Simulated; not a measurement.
## A series of single points on Al

System: Al (P2₁, 4 atoms in the cell).
Method: DFT LDA+D3(BJ), scalar-relativistic, plane waves, PAW, PAW set soft_1, no spin polarisation.

The 5 runs differ only in the geometry, by a shift of atoms along one path in a fixed cell. The shift s is measured from run 3: Al1 moves along the Cartesian direction (1.00, 0.00, 0.00), and Al3 with it in fixed proportion. The structure derives from a Materials Project entry.

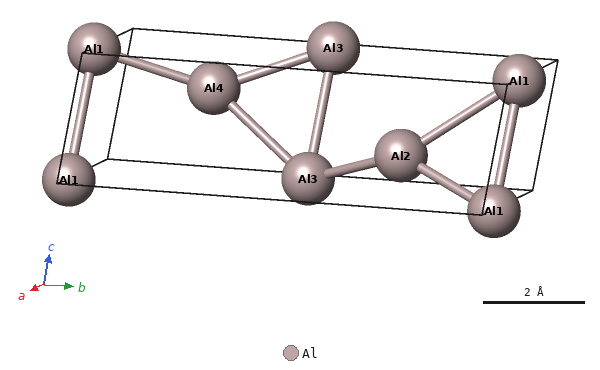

Figure 1. The structure of run 3 (ball-and-stick view of the cell of the calculation, set on other vectors, seen slightly off an axis; atoms are numbered from 1 in the order of the input).

### Input of run 3
```yaml
crystal:
  lattice:
    - [2.7749349733, 0.0, 0.0]
    - [-1.3874674867, 2.4031641807, 0.0]
    - [0.0, 0.0, 9.1065785895]
  atoms:
    - { symbol: Al, position: [-0.2282871362, -0.2446774152, 0.0] }
    - { symbol: Al, position: [0.3333333333, 0.6666666667, 0.25] }
    - { symbol: Al, position: [0.2282871362, 0.2446774152, 0.5] }
    - { symbol: Al, position: [0.6666666667, 0.3333333333, 0.75] }
basis:
  ecutwfc: 420
kpoints:
  mp_grid: { grid: [18, 18, 6] }
hamiltonian:
  xc: lda
  pseudopotentials: { kind: paw, paw: { folder: soft_1 } }
  dispersion: d3bj
scf:
  occupations: { method: gaussian, width: 0.15 }
output:
  forces: true
  stress: true
  eigenvalues: true
```

Command:
```bash
dft run input.yaml --threads 2 --pin off --max-ram 4096MiB --backend cpu --events-out ev --progress --plain --runs-dir out
```

Lattice vectors (Å) and fractional positions of run 3:
```
   2.774935    0.000000    0.000000
  -1.387467    2.403164    0.000000
   0.000000    0.000000    9.106579
Al -0.228287 -0.244677  0.000000
Al  0.333333  0.666667  0.250000
Al  0.228287  0.244677  0.500000
Al  0.666667  0.333333  0.750000
```

Run 4 differs from it as follows:
```diff
-    - { symbol: Al, position: [-0.2282871362, -0.2446774152, 0.0] }
+    - { symbol: Al, position: [-0.1753129219, -0.2446774152, 0.0] }
-    - { symbol: Al, position: [0.2282871362, 0.2446774152, 0.5] }
+    - { symbol: Al, position: [0.1753129219, 0.2446774152, 0.5] }
```

### Results, with one run withheld

| run | shift s of Al1 (Å) | free energy per atom, from the lowest run given (meV) | pressure (GPa) | force along the path (eV/Å) |
| --- | --- | --- | --- | --- |
| 1 | −0.2940 | 75.24 | 5.56 | 0.913 |
| 2 | −0.1470 | 44.33 | 4.58 | 0.757 |
| 3 | 0.0000 | 20.36 | 3.81 | 0.539 |
| 4 | 0.1470 | ? | ? | ? |
| 5 | 0.2940 | 0.00 | 3.11 | 0.000 |

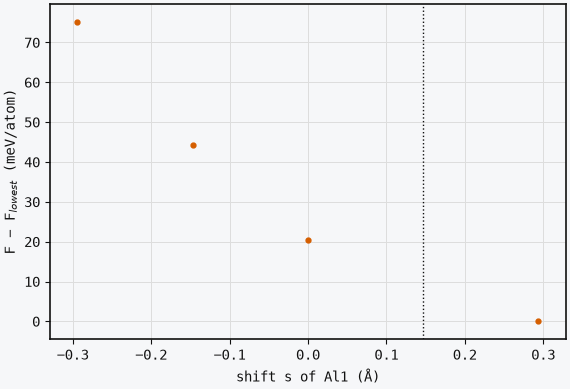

Figure 2. Free energy per atom of the runs given; the dotted line marks run 4.

Fit the runs given and predict run 4.

A quadratic polynomial in the coordinate, fitted to the 4 runs given, misses them by at most 0.49 meV per atom. With x = s + 0.0367, it reads F = 25.704 − 142.77 x + 196.13 x² (meV per atom). At run 4 it gives 6.10 meV per atom, and the run itself gives 5.20. The slope of the fit gives a force −dF/ds of 0.283 eV/Å along the path (summed over the atoms that move), and the printed forces give 0.281 eV/Å. The fit has no minimum inside this range.

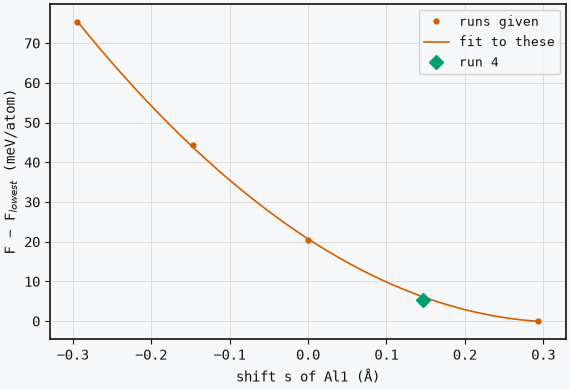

Figure 3. The fit and the withheld run.

### Output, shortened to warnings, some set-up lines, iterations and results (run 4)
```
Warning: [file] the record states the generating functional pbe (its physics header spells it `PBE`), which answers neither for hamiltonian.xc's functional nor for the lda family's — results may be inconsistent (PPs are generated against a specific XC)
Warning: the engine holds no damping parameters fitted to this dispersion correction and functional, so the run takes those fitted to pbe (hamiltonian.dispersion, under Limitations)
Basis set: ecut = 420 eV, 1195 PW (Γ)
Symmetry: 2 space group operations
k-points: 656 of 1944 (time reversal used)
Initial density: superposition of atomic densities (chi_scale 0.1, normalization cell)
[...]
SCF iter   1: F=—  HF=-2052.807161 eV  |F-HF|=—  |Δ(HF+E_count)|=         —  Δρ=2.31e-2  dr2=3.07e-1  ethr=3.10e-3  ⟨swp⟩=6.7  Hψ=117539  notcnv=0  defer=32
SCF iter   2: F=—  HF=-2052.643614 eV  |F-HF|=—  |Δ(HF+E_count)|=   1.64e-1  Δρ=1.48e-2  dr2=1.28e-1  ethr=2.56e-3  ⟨swp⟩=1.0  Hψ=14432  notcnv=0  defer=49
SCF iter   3: F=—  HF=-2052.559410 eV  |F-HF|=—  |Δ(HF+E_count)|=   8.42e-2  Δρ=5.58e-4  dr2=3.02e-4  ethr=1.06e-3  ⟨swp⟩=1.0  Hψ=7838  notcnv=0  defer=55
SCF iter   4: F=—  HF=-2052.559224 eV  |F-HF|=—  |Δ(HF+E_count)|=   1.86e-4  Δρ=4.54e-4  dr2=5.57e-4  ethr=2.52e-6  ⟨swp⟩=2.4  Hψ=11605  notcnv=0  defer=55
SCF iter   5: F=—  HF=-2052.559061 eV  |F-HF|=—  |Δ(HF+E_count)|=   1.62e-4  Δρ=5.49e-5  dr2=5.75e-6  ethr=2.52e-6  ⟨swp⟩=2.0  Hψ=10566  notcnv=0  defer=55
SCF iter   6: F=—  HF=-2052.559060 eV  |F-HF|=—  |Δ(HF+E_count)|=   1.50e-6  Δρ=6.37e-6  dr2=1.75e-8  ethr=8.33e-10  ⟨swp⟩=7.1  Hψ=49666  notcnv=0
SCF iter   7: F=-2052.559060 eV  HF=-2052.559060 eV  |F-HF|=1.74e-9  |Δ(HF+E_count)|=  2.78e-10  Δρ=1.04e-6  dr2=2.13e-9  ethr=1.46e-10  ⟨swp⟩=2.0  Hψ=24032  notcnv=0
SCF 1 converged in 7 iterations: F = -2052.559060 eV  dr2 = 2.13e-9
SCF converged after 7 iterations
Free energy (F): -2052.559060 eV
Harris-Foulkes:  -2052.559060 eV  (|F-HF|=1.74e-9)
Internal energy: -2052.543072 eV  (E = F + TS)
E sigma→0 (E₀):  -2052.551066 eV
Entropy (-TS):   -0.015988 eV (-3.997 meV/atom)
Fermi energy:    8.580667 eV
--- Per-component energies (eV) ---
  E_band       = 47.507901
  E_kinetic    = 95.808421
  E_local      = 43.335284  (includes V_loc(G=0)·N_el)
  E_nonlocal   = 44.371648
  E_hartree    = 0.562669
  E_xc         = -152.133384
  E_vxc        = -121.084658  (∫ρ·V_xc dr)
  E_paw        = -1781.669028  (= ΣΔE_a)
  E_vpaw       = -16.048107  (= ΣTr[D̂ρ^β])
  E_aug_tail   = -0.000016  (compensation charges beyond the density's cutoff)
  E_ewald      = -301.573825
  E_disp       = -1.467706  (pairwise vdW)
  E_core_change = 0.222866  (= ΣΔE_core)
  E_smearing   = -0.015988  (= −TS)
  E_closure    = -0.000000  (closes the sum)
  Σ components = -2052.559060   (vs F -2052.559060, Δ=0.00e0)
--- Forces (eV/Å), atoms counted from 1 ---
  atom   1  Al     0.14046032     0.54413959     0.29358085
  atom   2  Al    -0.24239631     0.40887485    -0.29358033
  atom   3  Al    -0.14046032    -0.54413959     0.29358085
  atom   4  Al     0.24239631    -0.40887485    -0.29358033
  max |Σ_I F_I| component: 1.05e-6 eV/Å
--- Stress (GPa, compression-positive) ---
        0.682308      -0.160143      -0.000000
       -0.160143       0.718548       0.000000
       -0.000000       0.000000       8.485061
  P = ⅓ Tr σ = 3.2953 GPa (32.953 kbar)
```

Notes on the run: the PAW datasets were made with another functional; the dispersion correction has no parameters fitted for this combination and takes those fitted for PBE.

Time and hardware: 5 timed runs behind this (LDA+D3(BJ) single point; inputs of 4 atoms) took 33 to 61 s of wall time each (median 59 s), on 2 threads of Arm Neoverse N1. The hosts were shared with other jobs. The program was a development build.
